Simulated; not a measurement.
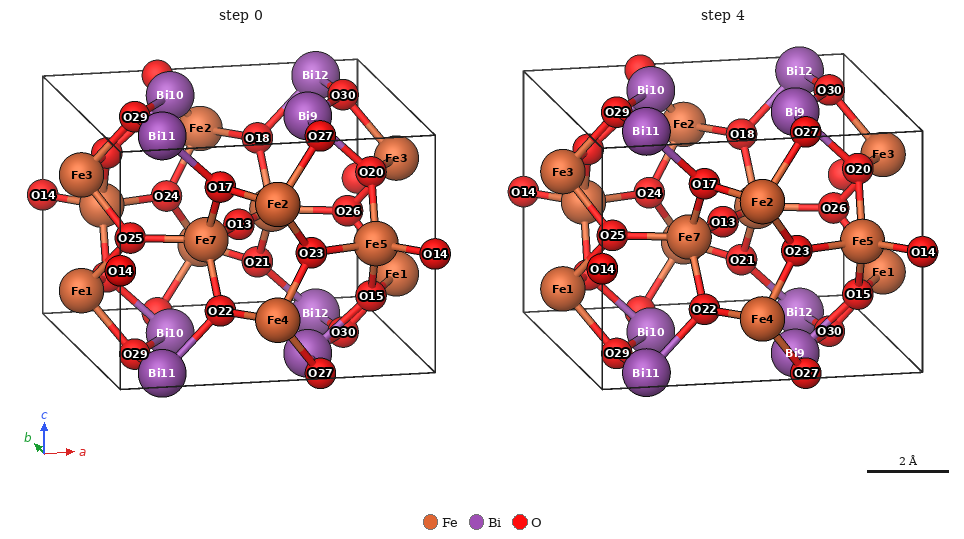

The structure of crystalline Fe4Bi2O9 (set up in Pbam) before (left) and after (right) a relaxation, at one scale.

The picture is a ball-and-stick view of the cell of the calculation, seen slightly off an axis.

Method: DFT PBE+U, scalar-relativistic, plane waves, PAW.

Input file:
```yaml
crystal:
  lattice:
    - [8.01523517, 0.0, 0.0]
    - [0.0, 8.458261, 0.0]
    - [0.0, 0.0, 6.04583608]
  atoms:
    - { symbol: Fe, position: [0.0, 0.5, 0.25615186], spin: 4.38 }
    - { symbol: Fe, position: [0.5, 0.0, 0.74384814], spin: 4.38 }
    - { symbol: Fe, position: [0.0, 0.5, 0.74384814], spin: 4.38 }
    - { symbol: Fe, position: [0.5, 0.0, 0.25615186], spin: 4.38 }
    - { symbol: Fe, position: [0.8536891, 0.16827004, 0.5], spin: 4.15 }
    - { symbol: Fe, position: [0.1463109, 0.83172996, 0.5], spin: 4.15 }
    - { symbol: Fe, position: [0.3536891, 0.33172996, 0.5], spin: 4.15 }
    - { symbol: Fe, position: [0.6463109, 0.66827004, 0.5], spin: 4.15 }
    - { symbol: Bi, position: [0.67570084, 0.3263272, 0.0] }
    - { symbol: Bi, position: [0.32429916, 0.6736728, 0.0] }
    - { symbol: Bi, position: [0.17570084, 0.1736728, 0.0] }
    - { symbol: Bi, position: [0.82429916, 0.8263272, 0.0] }
    - { symbol: O, position: [0.5, 0.5, 0.5], spin: 0.36 }
    - { symbol: O, position: [0.0, 0.0, 0.5], spin: 0.36 }
    - { symbol: O, position: [0.86869558, 0.29411687, 0.23919507], spin: 0.21 }
    - { symbol: O, position: [0.13130442, 0.70588313, 0.23919507], spin: 0.21 }
    - { symbol: O, position: [0.36869558, 0.20588313, 0.76080493], spin: 0.21 }
    - { symbol: O, position: [0.63130442, 0.79411687, 0.76080493], spin: 0.21 }
    - { symbol: O, position: [0.13130442, 0.70588313, 0.76080493], spin: 0.21 }
    - { symbol: O, position: [0.86869558, 0.29411687, 0.76080493], spin: 0.21 }
    - { symbol: O, position: [0.63130442, 0.79411687, 0.23919507], spin: 0.21 }
    - { symbol: O, position: [0.36869558, 0.20588313, 0.23919507], spin: 0.21 }
    - { symbol: O, position: [0.63093339, 0.09773537, 0.5], spin: 0.38 }
    - { symbol: O, position: [0.36906661, 0.90226463, 0.5], spin: 0.38 }
    - { symbol: O, position: [0.13093339, 0.40226463, 0.5], spin: 0.38 }
    - { symbol: O, position: [0.86906661, 0.59773537, 0.5], spin: 0.38 }
    - { symbol: O, position: [0.65231682, 0.06799255, 0.0], spin: 0.21 }
    - { symbol: O, position: [0.34768318, 0.93200745, 0.0], spin: 0.21 }
    - { symbol: O, position: [0.15231682, 0.43200745, 0.0], spin: 0.21 }
    - { symbol: O, position: [0.84768318, 0.56799255, 0.0], spin: 0.21 }
basis:
  ecutwfc: 420
kpoints:
  mp_grid: { grid: [4, 4, 6] }
hamiltonian:
  xc: pbe
  hubbard: { sites: [{ species: Fe, l: d, u_eff: 5.3 }] }
scf:
  occupations: { method: gaussian, width: 0.02 }
output:
  forces: true
  stress: true
  eigenvalues: true
  populations: true
magnetization:
  spin_polarized: true
relax:
  adjacent_minimum: "off"
  f_tol: 0.005
  max_steps: 80
  cell: { stress_tol: 0.05 }
```

Launched with:
```bash
dft run input.yaml --threads 4 --pin off --max-ram 9216MiB --backend cpu --events-out ev --progress --plain --runs-dir out
```

### What changed between the two?

The run was cut off at its time limit before it had confirmed the relaxation, so the last structure need not be the relaxed one. The largest moves relative to the cell, 0.060 Å, are those of Bi9, Bi10, Bi11 and Bi12. Bi9 goes along [3 −2 0]. By element the largest moves are Bi 0.060 Å, Fe 0.023 Å, O 0.017 Å. The volume changes by +5.0 %, with a 8.015 → 8.152 Å (+1.7 %), b 8.458 → 8.592 Å (+1.6 %), c 6.046 → 6.145 Å (+1.6 %). Some distances before and after: Bi10–O29 2.465 → 2.504 Å, Fe1–O15 2.037 → 2.075 Å, Fe5–O15 1.906 → 1.940 Å, Fe1–O29 2.054 → 2.085 Å. Among the angles between lasting bonds that change: O28–Bi11–O29 150.9° → 153.4°. The space group stays Pbam (No. 55). The energy falls by 8.8 meV per atom in 4 geometry steps. The largest force component goes from 0.22 to 0.019 eV/Å. Pressure: 6.03 GPa at the start and 0.01 GPa at the end.

Run time: the PBE+U cell relaxation behind this (30 atoms in its input) was stopped at its time limit after 29 min of wall time on 4 threads of AMD EPYC (Zen 3), with a peak memory of 5.6 GiB. The host was shared, and the program was a development build.
